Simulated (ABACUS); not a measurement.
**Geometry relaxation, with input and output: C (part 2 of 2)**

The same run, continued: C (P6₃/mmc, 4 atoms in the cell); Kohn-Sham DFT of a periodic cell, PBEsol with D3(BJ)+ABC, PseudoDojo NC SR 0.4.1 PBE standard, no spin polarisation (ABACUS 3.10.1); cutoff 1115.67 eV, 8×8×5 k-mesh, fermi-dirac of 0.05 eV. The structure derives from an entry of the Crystallography Open Database. It belongs to a series of runs on one base structure; here: dispersion = D3(BJ)+ABC.

Geometry of the input (Å; fractional positions):
```
2.5221  0.0000  0.0000
-1.2611  2.1842  0.0000
0.0000  0.0000  4.1186
C  0.6667  0.3333  0.9375
C  0.3333  0.6667  0.0625
C  0.3333  0.6667  0.4375
C  0.6667  0.3333  0.5625
```

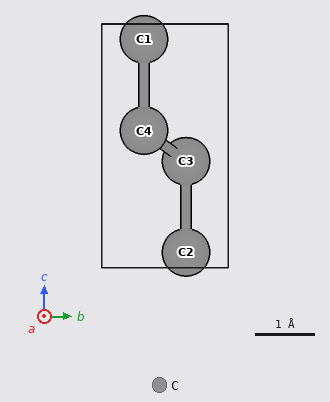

Figure 1. The geometry at step 7 of the log (ball-and-stick view of the cell of the calculation, along the a axis; atoms are numbered from 1 in the order of the input).

### What the program printed, continued
```
 PW ALGORITHM --------------- ION=   1  ELEC=   1--------------------------------

 Density error is 0.227526005219
                          Error Threshold = 0.01
----------------------------------------------------------
     Energy           Rydberg                 eV
----------------------------------------------------------
 E_KohnSham     -48.0408107992       -653.6287634084
 E_Harris       -47.1272753588       -641.1994760943
 E_Fermi        1.0678040823         14.5282198666
----------------------------------------------------------

 PW ALGORITHM --------------- ION=   1  ELEC=   2--------------------------------

 Density error is 0.00883244007616
                          Error Threshold = 0.00142203753262
----------------------------------------------------------
     Energy           Rydberg                 eV
----------------------------------------------------------
 E_KohnSham     -48.0542357305       -653.8114189695
 E_Harris       -47.8526751510       -651.0690465971
 E_Fermi        1.1315532636         15.3955719758
----------------------------------------------------------

 PW ALGORITHM --------------- ION=   1  ELEC=   3--------------------------------

 Density error is 0.000192161756642
                          Error Threshold = 5.5202750476e-05
----------------------------------------------------------
     Energy           Rydberg                 eV
----------------------------------------------------------
 E_KohnSham     -48.0557438375       -653.8319378183
 E_Harris       -48.0555879569       -653.8298169544
 E_Fermi        1.1460256062         15.5924782983
----------------------------------------------------------

 PW ALGORITHM --------------- ION=   1  ELEC=   4--------------------------------

 Density error is 2.1379837642e-05
                          Error Threshold = 1.20101097901e-06
----------------------------------------------------------
     Energy           Rydberg                 eV
----------------------------------------------------------
 E_KohnSham     -48.0557671535       -653.8322550494
 E_Harris       -48.0483943428       -653.7319428132
 E_Fermi        1.1447273768         15.5748149805
----------------------------------------------------------

 PW ALGORITHM --------------- ION=   1  ELEC=   5--------------------------------

 Density error is 1.74942850367e-07
                          Error Threshold = 1.33623985263e-07
----------------------------------------------------------
     Energy           Rydberg                 eV
----------------------------------------------------------
 E_KohnSham     -48.0557704708       -653.8323001837
 E_Harris       -48.0558927066       -653.8339632858
 E_Fermi        1.1454171542         15.5841998838
----------------------------------------------------------

 PW ALGORITHM --------------- ION=   1  ELEC=   6--------------------------------

 Density error is 5.08969798998e-09
                          Error Threshold = 1.09339281479e-09
----------------------------------------------------------
     Energy           Rydberg                 eV
----------------------------------------------------------
 E_KohnSham     -48.0557705693       -653.8323015238
 E_KS(sigma->0) -48.0557705693       -653.8323015238
 E_Harris       -48.0558982611       -653.8340388593
 E_band         5.2657705524         71.6444838728
 E_one_elec     16.7104955363        227.3579556970
 E_Hartree      3.8262276621         52.0584980502
 E_xc           -17.2549236478       -234.7652801653
 E_Ewald        -51.3034627664       -698.0194207544
 E_entropy(-TS) -0.0000000000        -0.0000000000
 E_descf        0.0000000000         0.0000000000
 E_vdwD3        -0.0341073535        -0.4640543512
 E_exx          0.0000000000         0.0000000000
 E_Fermi        1.1454160106         15.5841843242
----------------------------------------------------------

 charge density convergence is achieved
 final etot is -653.83230152 eV
 EFERMI = 15.584184324 eV

 STATE ENERGY(eV) AND OCCUPATIONS    NSPIN == 1
 1/8 kpoint (Cartesian) = 0.0000 0.0000 0.0000 (1883 pws)
       1       -8.19983     0.00625000
       2       -2.51158     0.00625000
       3     -0.0901783     0.00625000
       4        10.7593     0.00625000
       5        10.7593     0.00625000
       6        13.3892     0.00625000
       7        13.9083     0.00625000
       8        13.9083     0.00625000
       9        18.8691    1.83537e-31
      10        18.8691    1.83537e-31
      11        19.2354    1.20798e-34
      12        22.1604    4.73816e-60

 2/8 kpoint (Cartesian) = -0.050110 0.028931 0.0000 (1890 pws)
       1       -7.80673      0.0375000
       2       -2.15810      0.0375000
       3       0.278655      0.0375000
       4        8.94989      0.0375000
       5        10.0088      0.0375000
       6        12.3740      0.0375000
       7        12.8205      0.0375000
       8        13.2368      0.0375000
       9        18.9875    1.03154e-31
      10        19.8318    4.78405e-39
      11        19.8433    3.80113e-39
      12        23.2978    3.74972e-69

 3/8 kpoint (Cartesian) = -0.10022 0.057862 0.0000 (1908 pws)
       1       -6.63797      0.0375000
       2       -1.10559      0.0375000
       3        1.31048      0.0375000
       4        5.41394      0.0375000
       5        8.66644      0.0375000
       6        9.30677      0.0375000
       7        11.2948      0.0375000
       8        11.9941      0.0375000
       9        18.7796    6.59671e-30
      10        20.8678    4.79736e-48
      11        21.3741    1.92197e-52
      12        24.0587    9.22780e-76

 4/8 kpoint (Cartesian) = -0.15033 0.086793 0.0000 (1898 pws)
       1       -4.74603      0.0375000
       2       0.608614      0.0375000
       3        1.28534      0.0375000
       4        3.39834      0.0375000
       5        6.08346      0.0375000
       6        7.65740      0.0375000
       7        9.18863      0.0375000
       8        11.0398      0.0375000
       9        18.4554    4.31082e-27
      10        21.8653    1.03997e-56
      11        22.0938    1.07671e-58
      12        22.4886    4.01183e-62

 5/8 kpoint (Cartesian) = 0.20044 0.34717 0.0000 (1914 pws)
       1       -2.83640      0.0187500
       2       -1.07655      0.0187500
       3        2.43733      0.0187500
       4        3.71281      0.0187500
       5        4.42954      0.0187500
       6        7.29733      0.0187500
       7        7.76468      0.0187500
       8        10.6965      0.0187500
       9        18.2987    4.95686e-26
      10        21.8508    6.94829e-57
      11        22.2164    4.63318e-60
      12        22.3237    5.41847e-61

 6/8 kpoint (Cartesian) = -0.050110 0.086793 0.0000 (1885 pws)
       1       -7.02554      0.0375000
       2       -1.45503      0.0375000
       3       0.985254      0.0375000
       4        6.79714      0.0375000
       5        8.35568      0.0375000
       6        10.4784      0.0375000
       7        11.8820      0.0375000
       8        11.8839      0.0375000
       9        20.0269    9.67041e-41
      10        20.1071    1.94271e-41
      11        20.7449    5.60456e-47
      12        24.1638    1.12829e-76

[... levels at 2 further k points ...]

------------------------------------------------------------------------------------------
 TOTAL-FORCE (eV/Angstrom)
------------------------------------------------------------------------------------------
                        C1         0.0000000000         0.0000000000        -0.0003485305
                        C2         0.0000000000         0.0000000000         0.0003485305
                        C3         0.0000000000         0.0000000000        -0.0003485305
                        C4         0.0000000000         0.0000000000         0.0003485305
------------------------------------------------------------------------------------------

----------------------------------------------------------------
 TOTAL-STRESS (KBAR)
----------------------------------------------------------------
         4.3138506784        -0.0000000001         0.0000000000
        -0.0000000001         4.3138506782         0.0000000000
         0.0000000000        -0.0000000000        -3.8387235407
----------------------------------------------------------------
 TOTAL-PRESSURE: 1.596326 KBAR

 --------------------------------------------
 !FINAL_ETOT_IS -653.8323015238019025 eV
 --------------------------------------------
```

### File opt.log
```
      Step          Energy          fmax
FIRE:    0     -653.804784        0.484717
FIRE:    1     -653.810771        0.431107
FIRE:    2     -653.820061        0.328765
FIRE:    3     -653.828505        0.187530
FIRE:    4     -653.832314        0.021831
FIRE:    5     -653.829658        0.150430
FIRE:    6     -653.829814        0.145890
FIRE:    7     -653.830098        0.136952
FIRE:    8     -653.830483        0.123959
FIRE:    9     -653.830930        0.107401
FIRE:   10     -653.831376        0.087800
FIRE:   11     -653.831782        0.065832
FIRE:   12     -653.832097        0.042230
FIRE:   13     -653.832302        0.015074
```

### Standard output
```
ABACUS v3.10.1

               Atomic-orbital Based Ab-initio Computation at UStc

 dft_functional readin is: pbesol
 dft_functional in pseudopot file is: PBE
 Please make sure this is what you need
 UNIFORM GRID DIM        : 27 * 27 * 45
 UNIFORM GRID DIM(BIG)   : 27 * 27 * 45
 ---------------------------------------------------------
 Self-consistent calculations for electrons
 ---------------------------------------------------------
 SPIN    KPOINTS         PROCESSORS  THREADS
 1       30              4           4
 ---------------------------------------------------------
 Use plane wave basis
 ---------------------------------------------------------
 ELEMENT NATOM       XC
 C       4
 ---------------------------------------------------------
 Initial plane wave basis and FFT box
 ---------------------------------------------------------
 -------------------------------------------
 SELF-CONSISTENT :
 -------------------------------------------
 START CHARGE      : atomic
 ITER       ETOT/eV          EDIFF/eV         DRHO
 DA1     -6.53628763e+02   0.00000000e+00   2.2753e-01
 DA2     -6.53811419e+02  -1.82655561e-01   8.8324e-03
 DA3     -6.53831938e+02  -2.05188488e-02   1.9216e-04
 DA4     -6.53832255e+02  -3.17231144e-04   2.1380e-05
 DA5     -6.53832300e+02  -4.51342197e-05   1.7494e-07
 DA6     -6.53832302e+02  -1.34013625e-06   5.0897e-09
----------------------------------------------------------------
 TOTAL-STRESS (KBAR)
----------------------------------------------------------------
         4.3138506784        -0.0000000001         0.0000000000
        -0.0000000001         4.3138506782         0.0000000000
         0.0000000000        -0.0000000000        -3.8387235407
----------------------------------------------------------------
 TOTAL-PRESSURE: 1.596326 KBAR
```

### Trajectory as extended XYZ (Å, eV, eV/Å), 14 frames, from step=0 to step=13
```
4
Lattice="2.5221 0.0000 0.0000 -1.2611 2.1842 0.0000 0.0000 0.0000 4.1186" Properties=species:S:1:pos:R:3:forces:R:3 step=0 energy=-653.80478 pressure_GPa=-5.31
C     1.2611    0.7281    3.8612    0.0000   0.0000  -0.0381
C     0.0000    1.4561    0.2574    0.0000   0.0000   0.0381
C     0.0000    1.4561    1.8019    0.0000   0.0000  -0.0381
C     1.2611    0.7281    2.3167    0.0000   0.0000   0.0381
4
Lattice="2.5190 0.0000 0.0000 -1.2595 2.1816 0.0000 0.0000 0.0000 4.1228" Properties=species:S:1:pos:R:3:forces:R:3 step=1 energy=-653.81077 pressure_GPa=-4.76
C     1.2595    0.7272    3.8647    0.0000   0.0000  -0.0171
C     0.0000    1.4544    0.2581    0.0000   0.0000   0.0171
C     0.0000    1.4544    1.8033    0.0000   0.0000  -0.0171
C     1.2595    0.7272    2.3194    0.0000   0.0000   0.0171
4
Lattice="2.5133 -0.0000 0.0000 -1.2566 2.1766 0.0000 0.0000 0.0000 4.1306" Properties=species:S:1:pos:R:3:forces:R:3 step=2 energy=-653.82006 pressure_GPa=-3.68
C     1.2566    0.7255    3.8716    0.0000   0.0000   0.0086
C     0.0000    1.4510    0.2591    0.0000   0.0000  -0.0086
C     0.0000    1.4510    1.8062    0.0000   0.0000   0.0086
C     1.2566    0.7255    2.3244    0.0000   0.0000  -0.0086
4
Lattice="2.5055 -0.0000 0.0000 -1.2527 2.1698 0.0000 0.0000 0.0000 4.1413" Properties=species:S:1:pos:R:3:forces:R:3 step=3 energy=-653.82851 pressure_GPa=-2.17
C     1.2527    0.7233    3.8812    0.0000   0.0000   0.0175
C     0.0000    1.4465    0.2601    0.0000   0.0000  -0.0175
C     0.0000    1.4465    1.8105    0.0000   0.0000   0.0175
C     1.2527    0.7233    2.3308    0.0000   0.0000  -0.0175
4
Lattice="2.4965 -0.0000 0.0000 -1.2483 2.1620 0.0000 0.0000 0.0000 4.1534" Properties=species:S:1:pos:R:3:forces:R:3 step=4 energy=-653.83231 pressure_GPa=-0.32
C     1.2483    0.7207    3.8925    0.0000   0.0000  -0.0001
C     0.0000    1.4414    0.2609    0.0000   0.0000   0.0001
C     0.0000    1.4414    1.8158    0.0000   0.0000  -0.0001
C     1.2483    0.7207    2.3376    0.0000   0.0000   0.0001
4
Lattice="2.4873 0.0000 0.0000 -1.2437 2.1541 0.0000 0.0000 0.0000 4.1652" Properties=species:S:1:pos:R:3:forces:R:3 step=5 energy=-653.82966 pressure_GPa=1.73
C     1.2437    0.7180    3.9035    0.0000   0.0000  -0.0167
C     0.0000    1.4361    0.2617    0.0000   0.0000   0.0167
C     0.0000    1.4361    1.8209    0.0000   0.0000  -0.0167
C     1.2437    0.7180    2.3443    0.0000   0.0000   0.0167
4
Lattice="2.4876 0.0000 0.0000 -1.2438 2.1543 0.0000 0.0000 0.0000 4.1649" Properties=species:S:1:pos:R:3:forces:R:3 step=6 energy=-653.82981 pressure_GPa=1.67
C     1.2438    0.7181    3.9032    0.0000   0.0000  -0.0131
C     0.0000    1.4362    0.2617    0.0000   0.0000   0.0131
C     0.0000    1.4362    1.8207    0.0000   0.0000  -0.0131
C     1.2438    0.7181    2.3442    0.0000   0.0000   0.0131
4
Lattice="2.4880 0.0000 0.0000 -1.2440 2.1547 0.0000 0.0000 0.0000 4.1643" Properties=species:S:1:pos:R:3:forces:R:3 step=7 energy=-653.83010 pressure_GPa=1.57
C     1.2440    0.7182    3.9025    0.0000   0.0000  -0.0066
C     0.0000    1.4365    0.2618    0.0000   0.0000   0.0066
C     0.0000    1.4365    1.8204    0.0000   0.0000  -0.0066
C     1.2440    0.7182    2.3439    0.0000   0.0000   0.0066
4
Lattice="2.4887 0.0000 0.0000 -1.2444 2.1553 0.0000 0.0000 0.0000 4.1634" Properties=species:S:1:pos:R:3:forces:R:3 step=8 energy=-653.83048 pressure_GPa=1.41
C     1.2444    0.7184    3.9016    0.0000   0.0000   0.0013
C     0.0000    1.4369    0.2618    0.0000   0.0000  -0.0013
C     0.0000    1.4369    1.8199    0.0000   0.0000   0.0013
C     1.2444    0.7184    2.3435    0.0000   0.0000  -0.0013
4
Lattice="2.4896 0.0000 0.0000 -1.2448 2.1560 0.0000 0.0000 0.0000 4.1622" Properties=species:S:1:pos:R:3:forces:R:3 step=9 energy=-653.83093 pressure_GPa=1.22
C     1.2448    0.7187    3.9004    0.0000   0.0000   0.0086
C     0.0000    1.4374    0.2618    0.0000   0.0000  -0.0086
C     0.0000    1.4374    1.8193    0.0000   0.0000   0.0086
C     1.2448    0.7187    2.3429    0.0000   0.0000  -0.0086
4
Lattice="2.4906 0.0000 0.0000 -1.2453 2.1569 0.0000 0.0000 0.0000 4.1608" Properties=species:S:1:pos:R:3:forces:R:3 step=10 energy=-653.83138 pressure_GPa=0.99
C     1.2453    0.7190    3.8991    0.0000   0.0000   0.0134
C     0.0000    1.4380    0.2617    0.0000   0.0000  -0.0134
C     0.0000    1.4380    1.8187    0.0000   0.0000   0.0134
C     1.2453    0.7190    2.3422    0.0000   0.0000  -0.0134
4
Lattice="2.4918 0.0000 0.0000 -1.2459 2.1580 0.0000 0.0000 0.0000 4.1593" Properties=species:S:1:pos:R:3:forces:R:3 step=11 energy=-653.83178 pressure_GPa=0.74
C     1.2459    0.7193    3.8976    0.0000   0.0000   0.0138
C     0.0000    1.4386    0.2616    0.0000   0.0000  -0.0138
C     0.0000    1.4386    1.8180    0.0000   0.0000   0.0138
C     1.2459    0.7193    2.3412    0.0000   0.0000  -0.0138
4
Lattice="2.4931 0.0000 0.0000 -1.2465 2.1590 0.0000 0.0000 0.0000 4.1575" Properties=species:S:1:pos:R:3:forces:R:3 step=12 energy=-653.83210 pressure_GPa=0.47
C     1.2465    0.7197    3.8961    0.0000   0.0000   0.0092
C     0.0000    1.4394    0.2614    0.0000   0.0000  -0.0092
C     0.0000    1.4394    1.8174    0.0000   0.0000   0.0092
C     1.2465    0.7197    2.3402    0.0000   0.0000  -0.0092
4
Lattice="2.4945 0.0000 0.0000 -1.2473 2.1603 0.0000 0.0000 0.0000 4.1555" Properties=species:S:1:pos:R:3:forces:R:3 step=13 energy=-653.83230 pressure_GPa=0.16
C     1.2473    0.7201    3.8944    0.0000   0.0000  -0.0003
C     0.0000    1.4402    0.2611    0.0000   0.0000   0.0003
C     0.0000    1.4402    1.8167    0.0000   0.0000  -0.0003
C     1.2473    0.7201    2.3389    0.0000   0.0000   0.0003
```

### Summary

```csv
quantity,value
outcome,converged
space group (tolerance 0.01 Å),P6₃/mmc (194)
electrons treated,16
free energy,−653.8323 eV
dispersion energy,−0.4641 eV
Fermi energy,15.584 eV
gap on the k-point mesh,3.44 eV
pressure,0.16 GPa
final volume,22.39 Å³
largest force (length of the vector) at the end,under 0.001 eV/Å
final cell,"a = 2.495 Å, b = 2.495 Å, c = 4.156 Å, α = 90.00°, β = 90.00°, γ = 120.00°"
hardware,"4 threads of AMD EPYC (Zen 3), 32 GiB of memory available, shared host"
```
